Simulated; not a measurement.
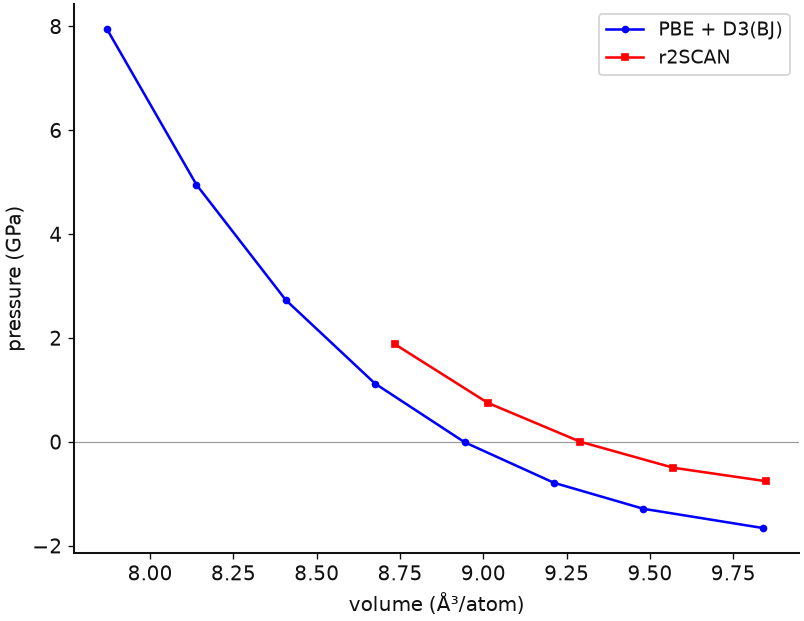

How it was computed, with an electronic-structure code: third-order Birch-Murnaghan fit to density functional energies at scaled volumes of the given relaxed cell, shape and atoms relaxed at each volume (as far as symmetry leaves them free); energies count from the fitted minimum; plane waves with PAW datasets, Γ-centred k mesh. All runs: no spin polarisation.

| setting | value |
| --- | --- |
| k mesh | 18×18×6 |
| occupations | Gaussian |
| smearing width | 0.1 eV |

Caption: Pressure against volume, with one curve for each functional, for C (space group Fmmm).

Settings that differ: PBE + D3(BJ): wave cutoff 420 eV; r2SCAN: wave cutoff 500 eV.

The fitted equilibrium volumes, smallest first, are PBE + D3(BJ) 8.939, r2SCAN 9.280 Å³/atom. The fitted bulk moduli, smallest first, are r2SCAN 20.7, PBE + D3(BJ) 31.9 GPa. For PBE + D3(BJ), the pressure falls from 7.94 GPa at volume 7.871 Å³/atom to −1.66 GPa at 9.838 Å³/atom, and changes sign near 8.94 Å³/atom. For r2SCAN, the pressure falls from 1.88 GPa at volume 8.734 Å³/atom to −0.76 GPa at 9.849 Å³/atom, and changes sign near 9.29 Å³/atom.

Keep in mind: a crossing between the sampled k points may be missed (r2SCAN); the gap is small or closes, and spin-orbit coupling could change it; pressure derivative unusual; structure snapped to symmetry (PBE + D3(BJ)).

Wall-clock times with 4 atoms in the input, where recorded: PBE+D3(BJ) fixed-volume relaxation (7 runs), 66 to 80 s each; r2SCAN fixed-volume relaxation (4 runs), 2.1 to 3.1 min each; PBE+D3(BJ) cell relaxation, 3.3 min; r2SCAN cell relaxation, 4 min. They ran on one thread of AMD EPYC (Zen 3) or Arm Neoverse V1. Each time covers all that its run computed. The hosts were shared with other jobs. The program was a development build.
